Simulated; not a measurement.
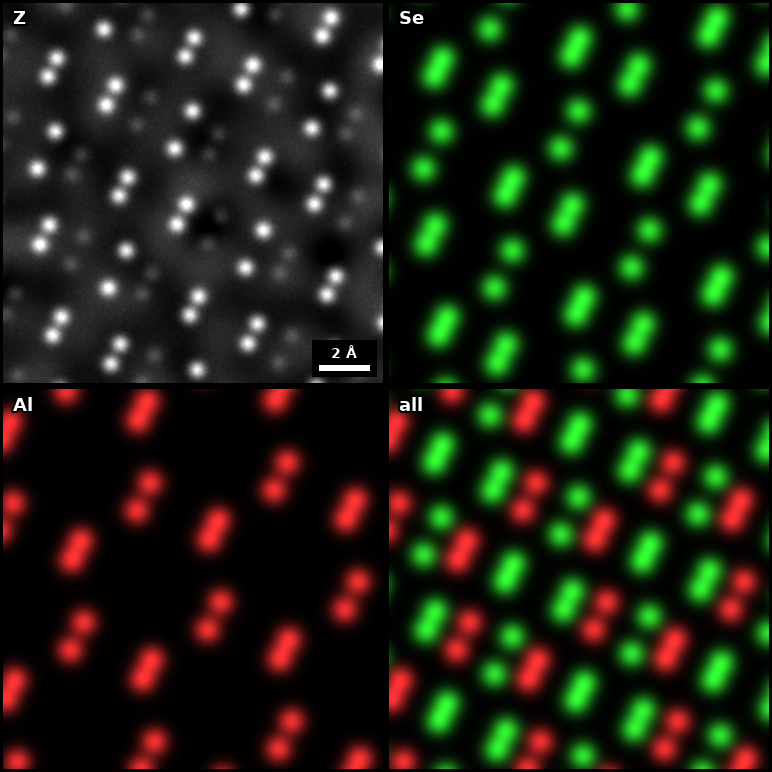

A crystal along [001]. Panel Z: Simulated incoherent Z contrast: every atom adds Z^1.6 spread by a probe of 0.53 Å full width; channelling and multiple scattering are left out. The probe carries 15 % of its weight in a tail 2.5 times as wide. Shot noise and the speckle of an amorphous layer were added. The other panels are simulated element maps (the number of atoms of one element along the beam, blurred by 0.9 Å; each on its own scale, no channelling); the last overlays them.

**Which columns does each element occupy?**

The projected cell (5.55 × 5.55 Å, 112°) holds 10 columns: 6 of Se and 4 of Al. No column is shared by two of the mapped elements. The brightest columns of the Z-contrast image hold Se.

The crystal is Al₂Se₃ (Cc, No. 9). Atomic positions: coordinates from a relaxation (final pressure about 20 GPa) with the program, DFT, PAW plane waves, pbe.

Cost: the run behind this (10 atoms in its input) took 88 s (wall time) on 2 threads of Intel Xeon Platinum 8488C (Sapphire Rapids). The host was shared, so the time is rough. The program was a development build.
